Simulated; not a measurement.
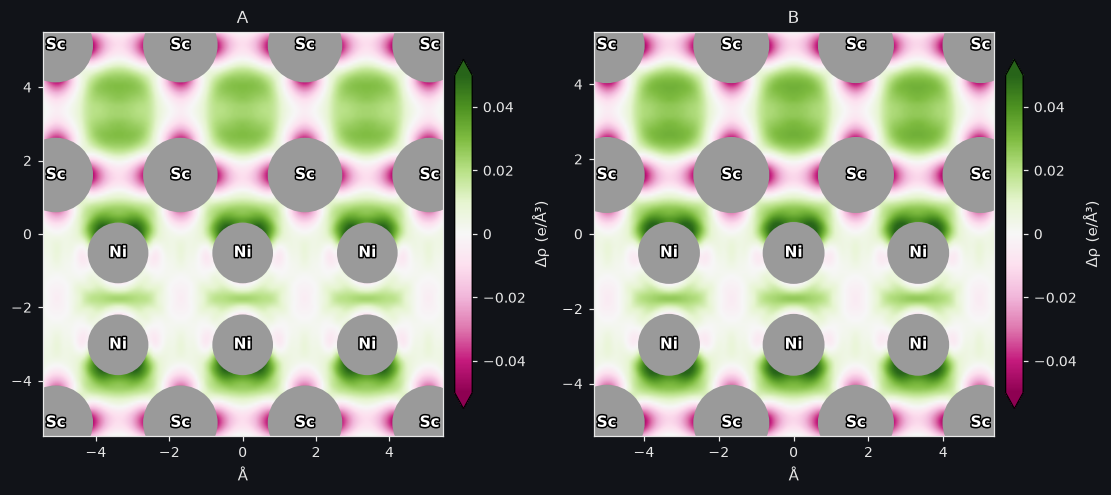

Sc2InNi2: deformation density on the (11̄0) plane of the conventional cell at two volumes, with the same fractional coordinates and one colour scale. Grey discs cover the cores. Panel A has 106 % of the volume of panel B.

Space group P4/mbm; computed without spin polarisation. The cell comes from a database of computed structures, not from a measurement.

Method: DFT PBE, scalar-relativistic, plane waves, PAW.

What changes between the database cell and the scaled one?

Answer. From B to A, Ni–Ni goes from 2.45 to 2.50 Å, and Δρ at its midpoint from +0.03 to +0.02 e/Å³. From B to A, Ni–Sc goes from 2.67 to 2.72 Å, and Δρ at its midpoint stays at +0.02 e/Å³. The pressure is 2.0 GPa in B and −3.6 GPa in A. The rearranged charge is 0.15 e an atom in B and 0.15 e in A.

Two timed runs behind this (inputs of 10 atoms) took 2.1 min of wall time each, on 2 threads of Arm Neoverse N1. The hosts were shared with other jobs. The program was a development build.
